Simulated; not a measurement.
Al (1 atom in the cell), run with an electronic-structure code.

```
crystal:
  lattice:
    - [0.0, 2.0077780903, 2.0077780903]
    - [2.0077780903, 0.0, 2.0077780903]
    - [2.0077780903, 2.0077780903, 0.0]
  atoms:
    - { symbol: Al, position: [0.0, 0.0, 0.0] }
basis:
  ecutwfc: 420
  ecutrho_ratio: 2
kpoints:
  mp_grid: { grid: [18, 18, 18] }
hamiltonian:
  xc: pbesol
scf:
  occupations: { method: gaussian, width: 0.1 }
  max_iter: 75
output:
  forces: true
  eigenvalues: true
  stress: true
```

Command:
```bash
dft run input.yaml --threads 2 --pin off --max-ram 5120MiB --backend cpu --events-out ev --progress --plain --runs-dir out
```

What does the convergence history look like?

Answer. Converged, in 6 iterations. The residual falls at every step. The program put off closing at iteration 3, as it still lacked some of its checks. The input holds an odd setting (a density cutoff under four times that of the waves). The SCF closed; whether the result suffers isn't judged here.

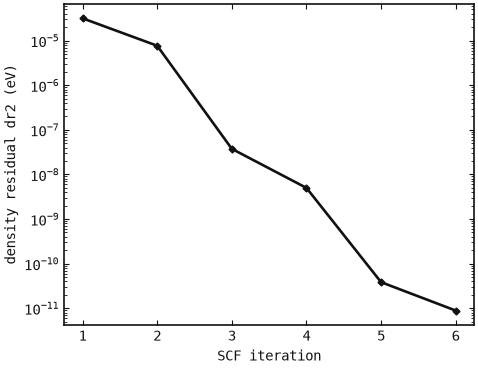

SCF iterations of a calculation: density residual dr2. The starting density is a sum of atomic densities corrected by a trained network, so the first residual is already small.
